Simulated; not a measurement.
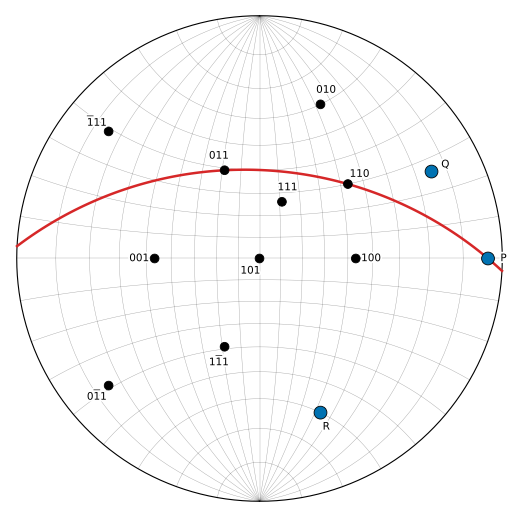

Crystal: SbAs5, the end point of a relaxation with DFT PBE+D3(BJ), scalar-relativistic, plane waves, PAW. Stereographic projection of plane normals (upper hemisphere) centred on (1 0 1). Geometry calculated from the standardised cell; symmetry tolerance 0.002 Å.

a = 5.299 Å, b = 5.299 Å, c = 4.876 Å, α = 90.00°, β = 90.00°, γ = 120.00°.

Q: Index the poles marked P, Q, R.

A: P is (1 0 −1), in four indices (1 0 −1 −1), 86.5° from the centre; Q is (1 1 −1), in four indices (1 1 −2 −1), 76.9° from the centre; R is (1 −1 0), in four indices (1 −1 0 0), 68.6° from the centre.

Q: Which zone does the coloured great circle trace?

A: The zone [1 −1 1]: its poles satisfy h − k + l = 0.

Q: What is the angle between the normals of (1 1 1) and (0 1 1), and what are their d_hkl = 1/|g|?

A: 28.2°; d = 2.328 Å and 3.342 Å.

Timing: the PBE+D3(BJ) cell relaxation behind this (6 atoms in its input) took 2.9 min of wall time on one thread of Intel Xeon 6975P-C (Granite Rapids), with a peak memory of 0.7 GiB. The host was shared, so the time is rough. The program was a development build.
